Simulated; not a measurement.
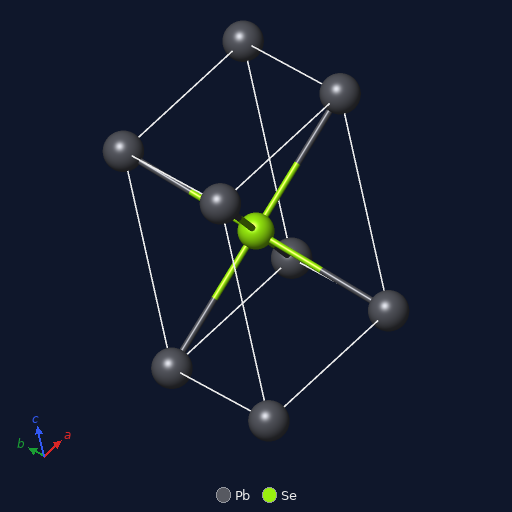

System: PbSe, space group Fm-3m (No. 225). The picture shows the cell.

Structure:
```yaml
crystal:
  lattice:
    - [0.00000, 3.06215, 3.06215]
    - [3.06215, 0.00000, 3.06215]
    - [3.06215, 3.06215, 0.00000]
  atoms:
    - { symbol: Pb, position: [0.00000, 0.00000, 0.00000] }
    - { symbol: Se, position: [0.50000, 0.50000, 0.50000] }
```

Calculation: all atoms of one element of a crystal moved along a line, all else fixed, by plane-wave density functional theory with PAW datasets, free energies less that of the undisturbed cell; scalar-relativistic. Level: PBE with D3(BJ), no spin polarisation.

wave cutoff 420 eV; k mesh 10×10×10; occupations Gaussian; smearing width 0.03 eV; k shift (0, 0, 0) (mesh steps); start as given; moved element Pb; direction (0, 0, −1) (Cartesian unit vector).

The points at displacement −0.225, −0.075, 0.15 and 0.3 follow from computed ones by symmetry.

Predict the energy change and force along the direction (sum over moved atoms) against displacement. The displacement takes the values −0.3000, −0.2250, −0.1500, −0.0750, 0.0000, 0.0750, 0.1500, 0.2250, 0.2625, 0.3000 Å.

The energy rises on both sides of the starting structure, which is therefore the lowest of these points. The energy change is 0.0557 eV/cell at displacement −0.3000 Å and 0.0557 eV/cell at 0.3000 Å; the lowest computed point is at displacement 0.0000 Å (0.0000 eV/cell). The force along the direction (sum over moved atoms) falls from 0.54 eV/Å at displacement −0.3000 Å to −0.54 eV/Å at 0.3000 Å, and changes sign near 0.000 Å. The harmonic force constant k (E = k x²/2 near the start) is 0.607 eV/Å².

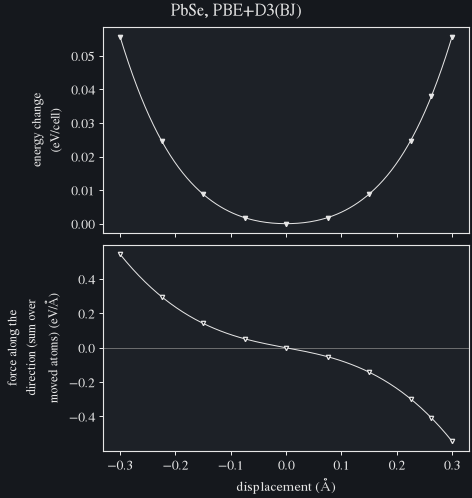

Limits of the calculation: reference crystal is not relaxed.

Timing: 6 of the runs behind this (PBE+D3(BJ) single point; inputs of 2 atoms) needed 3.1 to 12 s of wall time each (median 12 s), on one thread (processor not recorded). Launch command: `dft run input.yaml --threads 1 --pin off --max-ram 1228MiB --backend cpu --events-out ev --progress --plain --runs-dir out`. The program was a development build.
